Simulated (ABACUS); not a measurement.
## TiTe: 7 runs along one coordinate

System: TiTe (P6₃/mmc, 4 atoms in the cell).
Method: Kohn-Sham DFT of a periodic cell, PBE, PseudoDojo NC SR 0.4.1 PBE standard, no spin polarisation (ABACUS 3.10.1).

The 7 runs differ only in the geometry, by an even scaling of the cell at fixed fractional positions. The structure derives from an entry of the Crystallography Open Database.

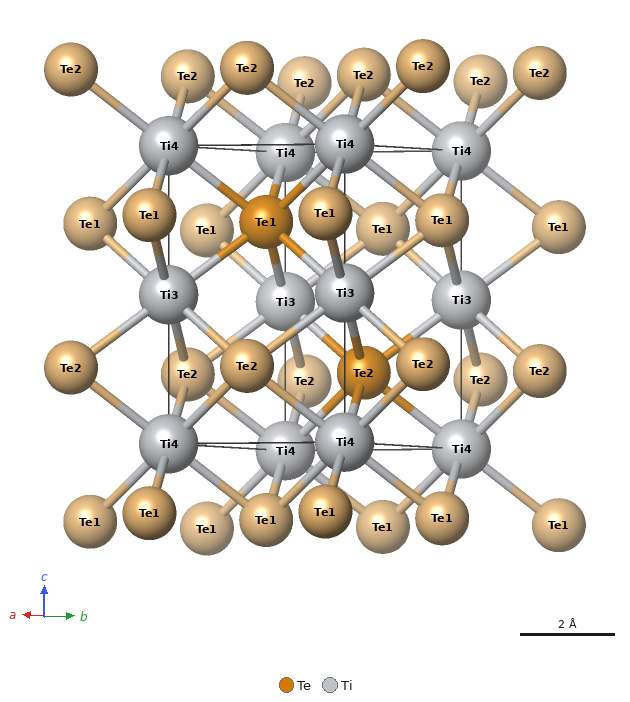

Figure 1. The structure of run 4 (ball-and-stick view of the cell of the calculation, seen at an oblique angle; neighbours outside the cell are drawn fainter; atoms are numbered from 1 in the order of the input).

## Input of run 4
```
INPUT_PARAMETERS
suffix              TiTe
calculation         scf
basis_type          pw
pseudo_dir          ./
symmetry            1
dft_functional      pbe
ecutwfc             84
pseudo_rcut         10
nspin               1
nbands              34
ks_solver           dav
smearing_method     fd
smearing_sigma      0.00367493
scf_thr             1e-08
scf_nmax            100
mixing_type         broyden
mixing_beta         0.7
cal_force           1
cal_stress          1
kpar                4
```

## File STRU of run 4
```
ATOMIC_SPECIES
Te 127.6000 Te.upf
Ti 47.8670 Ti.upf

LATTICE_CONSTANT
1.8897261246

LATTICE_VECTORS
3.8420000000 0.0000000000 0.0000000000
-1.9210000000 3.3272696013 0.0000000000
0.0000000000 0.0000000000 6.4030000000

ATOMIC_POSITIONS
Direct

Te
0.0
2
0.6666666667 0.3333333333 0.7500000000 1 1 1
0.3333333333 0.6666666667 0.2500000000 1 1 1

Ti
0.0
2
0.0000000000 0.0000000000 0.5000000000 1 1 1
0.0000000000 0.0000000000 0.0000000000 1 1 1
```

## File KPT of run 4
```
K_POINTS
0
Gamma
8 8 4 0 0 0
```

Command:
```bash
OMP_NUM_THREADS=1 mpirun -np 4 abacus > log
```

Run 6 differs from it as follows:
```diff
-3.8420000000 0.0000000000 0.0000000000
--1.9210000000 3.3272696013 0.0000000000
-0.0000000000 0.0000000000 6.4030000000
+3.8925584295 0.0000000000 0.0000000000
+-1.9462792147 3.3710544856 0.0000000000
+0.0000000000 0.0000000000 6.4872596627
```

## Results, with one run withheld

| run | volume per atom (Å³) | free energy per atom, from the lowest run given (meV) | pressure (GPa) |
| --- | --- | --- | --- |
| 1 | 19.235 | 130.90 | 16.56 |
| 2 | 19.644 | 92.56 | 13.46 |
| 3 | 20.054 | 61.73 | 10.67 |
| 4 | 20.463 | 37.69 | 8.15 |
| 5 | 20.872 | 19.78 | 5.87 |
| 6 | 21.281 | ? | ? |
| 7 | 21.691 | 0.00 | 1.96 |

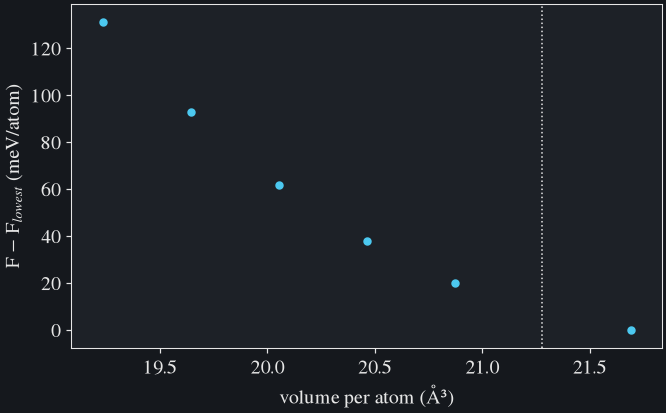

Figure 2. Free energy per atom of the runs given; the dotted line marks run 6.

Estimate the energy of run 6 from the others.

A cubic polynomial in V^(−2/3) (the Birch–Murnaghan form), fitted to the 6 runs given, misses them by at most 0.02 meV per atom. With x = V^(−2/3) − 0.13438 Å⁻², it reads F = 46.49 + 12931 x + 8.5575e+05 x² + 1.3122e+06 x³ (meV per atom). At run 6 it gives 7.40 meV per atom, and the run itself gives 7.39. The slope of the fit gives a pressure −dF/dV of 3.84 GPa there, and the run prints 3.81 GPa. The fit has no minimum inside this range.

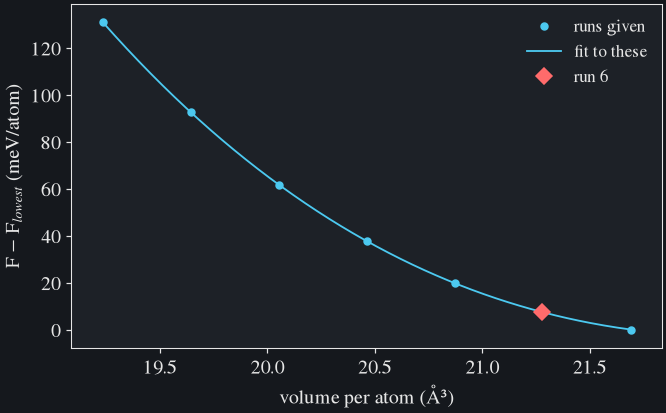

Figure 3. The fit and the withheld run.

## Some lines of the output (run 6)
```
[...]
                          Volume (Bohr^3) = 574.459
                             Volume (A^3) = 85.1259
 E_Fermi        1.0371361449         14.1109611723
 E_Fermi        1.0629153085         14.4617046873
 E_Fermi        1.0376812495         14.1183777014
 E_Fermi        1.0476646133         14.2542083339
 E_Fermi        1.0472573734         14.2486675509
 E_Fermi        1.0471764395         14.2475663881
 E_KS(sigma->0) -657.0158037975      -8939.1586076959
 E_Fermi        1.0472258696         14.2482389194
 final etot is -8939.1772772 eV
 EFERMI = 14.248238919 eV
 TOTAL-PRESSURE: 38.144458 KBAR
 !FINAL_ETOT_IS -8939.1772771638206905 eV
```

Time and hardware: 7 timed runs behind this (PBE equation of state; inputs of 4 atoms) needed 26 to 30 s of wall time each (median 28 s), on 4 MPI ranks of AMD EPYC 7B13 (Zen 3). The hosts were shared with other jobs.
